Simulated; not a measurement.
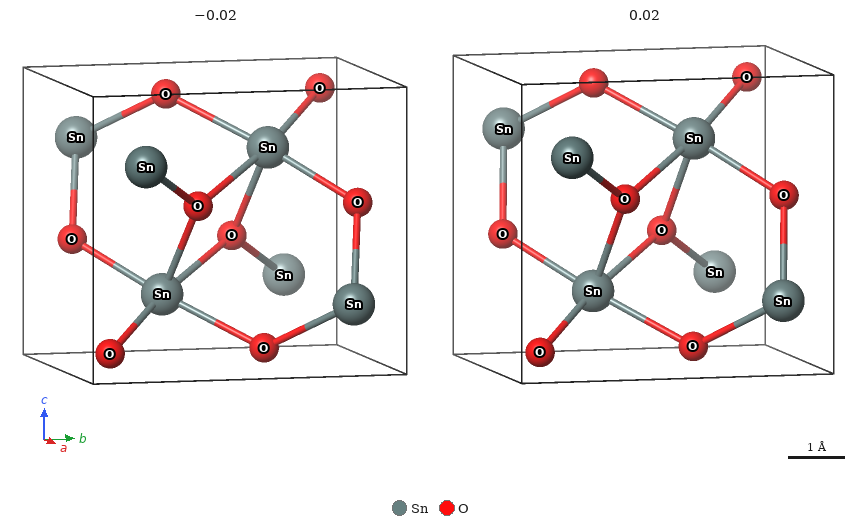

Crystalline SnO₂ (set up in Pbcn), under uniaxial strain along c (a, b and atoms relaxed), with energies (extrapolated to zero smearing) counted from the relaxed crystal, which is the row at zero. The picture shows the first and the last member. Style: ball-and-stick. Shown: the cell of the calculation, slightly off an axis.

Computed with an electronic-structure code: DFT PBE, scalar-relativistic, plane waves, PAW. Settings: plane-wave cutoff 420 eV; k-point mesh 6 × 6 × 6; occupations gaussian; smearing width 0.02 eV; no spin polarisation; force threshold 0.008 eV/Å.

```json
{"strain": "−0.02", "energy (meV/atom)": "3.27", "a (Å)": "4.837", "b (Å)": "5.842", "c (Å)": "5.199", "band gap (eV)": "1.07"}
{"strain": "−0.01", "energy (meV/atom)": "?", "a (Å)": "?", "b (Å)": "?", "c (Å)": "?", "band gap (eV)": "?"}
{"strain": "0.0", "energy (meV/atom)": "0.00", "a (Å)": "4.789", "b (Å)": "5.824", "c (Å)": "5.306", "band gap (eV)": "0.99"}
{"strain": "0.01", "energy (meV/atom)": "0.80", "a (Å)": "4.765", "b (Å)": "5.818", "c (Å)": "5.359", "band gap (eV)": "0.92"}
{"strain": "0.02", "energy (meV/atom)": "3.17", "a (Å)": "4.742", "b (Å)": "5.811", "c (Å)": "5.412", "band gap (eV)": "0.84"}
```

> Estimate the missing row from the others, and compare with the calculation.

A parabola through three neighbouring rows (−0.02, 0.0, 0.01) gives, with Lagrange weights, (0.3333)(3.27) + (1.0000)(0.00) + (−0.3333)(0.80) = 0.82 meV/atom. The calculation gives 0.80 meV/atom (a = 4.813 Å, b = 5.833 Å, c = 5.253 Å). The estimate is 0.02 meV/atom too high. For the gap a parabola through the rows −0.02, 0.0, 0.01 gives 1.04 eV, and the calculation 1.04 eV (semilocal gaps, lower than measured ones as a rule). From the first member to the last: O–Sn 2.072 → 2.107 Å, O–Sn 2.144 → 2.128 Å, O–Sn 2.060 → 2.069 Å.

The whole series:

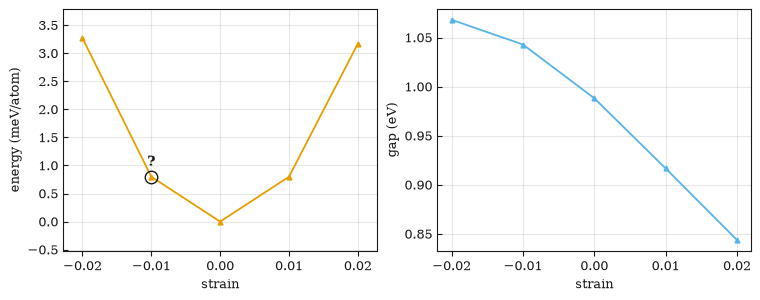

Wall-clock times with 12 atoms in the input, where recorded: PBE single point, 20 s; PBE cell relaxation (4 runs), 2.7 to 3 min each. They ran on 2 threads of Intel Xeon at 2.7 GHz. Launch command: `dft run input.yaml --threads 2 --pin off --max-ram 5120MiB --backend cpu --events-out ev --progress --plain --runs-dir out`. The times give a sense of scale, and aren't a controlled comparison. The hosts were shared with other jobs. The program was a development build.
